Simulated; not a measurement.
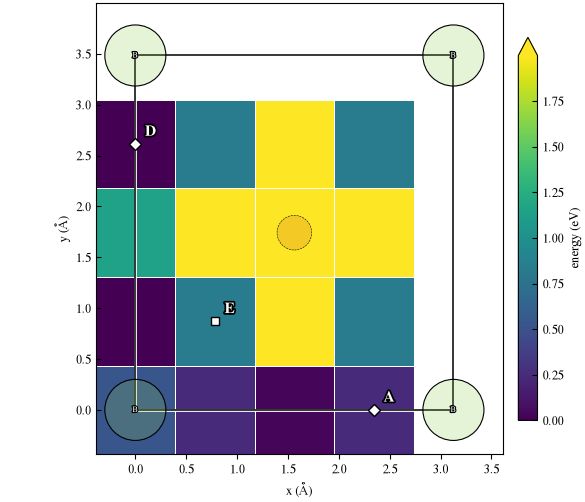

O on a ScB₂(100) slab cut from the P6/mmm phase (9 atoms of substrate and one adsorbate in a 1 × 1 cell). 
- One O atom a 1 × 1 cell is placed over a mesh of places on the rigid (1 0 0) surface, and only its height is relaxed.
- Places are given modulo a cell vector. The map is drawn in real space over the plane of the surface.
- The grid has 4 × 4 points.
- Energies are in eV, from the lowest grid point.
- With one adsorbate in each 1 × 1 cell, its nearest image is 3.1 Å away, so neighbouring adsorbates interact.
- Computed with DFT PBEsol, scalar-relativistic, plane waves, PAW.

In the figure: one coloured cell a grid point, labelled circles for the atoms of the top layer and small ones for the second layer, the outline of one cell of the plane, one colour for all values above the top of the scale, lettered points.

Rank the lettered points by energy, lowest first.

D (0.00 eV), A (0.24 eV), E (0.83 eV).
